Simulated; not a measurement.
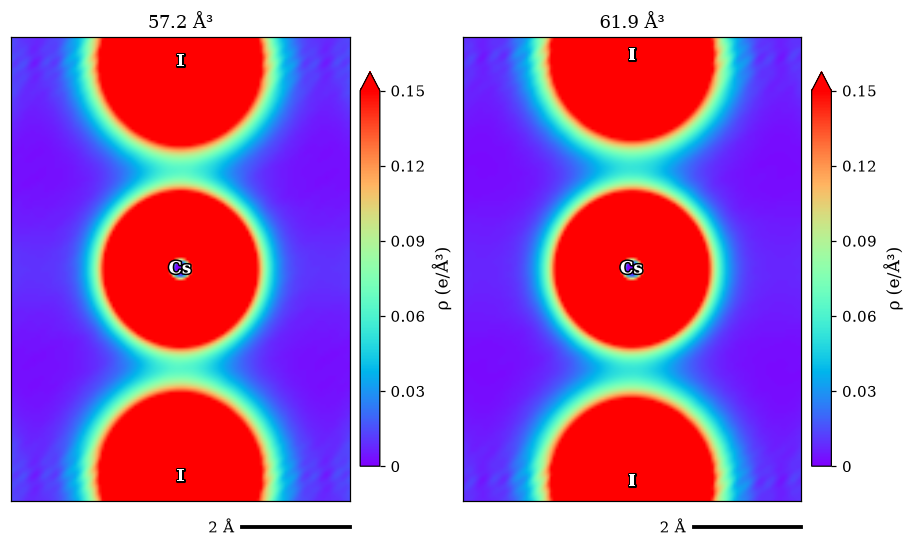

CsI. The valence pseudo-density of cells scaled evenly to different volumes (given per atom above each panel), on the (101̄) plane of each (indices in the axes of the cell below), at one length scale and on one colour scale.

A structure from a database of computed crystals, not necessarily the ambient phase.

These are results of an electronic-structure code, Kohn-Sham DFT of a periodic cell, PBE, built-in PAW, not measurements.

The largest cell:

```yaml
crystal:
  lattice:
    - [0.00000, 3.95647, 3.95647]
    - [3.95647, 0.00000, 3.95647]
    - [3.95647, 3.95647, 0.00000]
  atoms:
    - { symbol: Cs, position: [0.00000, 0.00000, 0.00000] }
    - { symbol: I, position: [0.50000, 0.50000, 0.50000] }
```

| volume (Å³/atom) | Cs–I contact in the plane (Å) | ρ at its midpoint (e/Å³) | pressure (GPa) | gap on the mesh (eV) | 
| --- | --- | --- | --- | --- |
| 57.17 | 3.852 | 0.066 | 0.6 | 3.99 | 
| 60.74 | 3.931 | ? | ? | ? | 
| 61.93 | 3.956 | 0.056 | −0.2 | 3.83 | 

### Estimate the missing row, and compare with the calculation.

Over the known rows ln ρ falls by 1.58 per Å of Cs–I distance (the line through the two), which gives 0.058 e/Å³ at 3.931 Å; the calculation gives 0.058 e/Å³. For the pressure, a straight line in volume between the neighbouring rows gives 0.0 GPa; the calculation gives 0.0. For the gap on the mesh, a straight line in volume between the neighbouring rows gives 3.87 eV; the calculation gives 3.86.

Timing: 3 timed runs behind this (PBE single point; inputs of 2 atoms) took 2.3 to 2.6 s of wall time each, on one thread of Intel Xeon at 2.3 GHz. Launch command: `dft run input.yaml --threads 1 --pin off --max-ram 3584MiB --backend cpu --events-out ev --progress --plain --runs-dir out`. The hosts were shared, so the times are rough. The program was a development build.
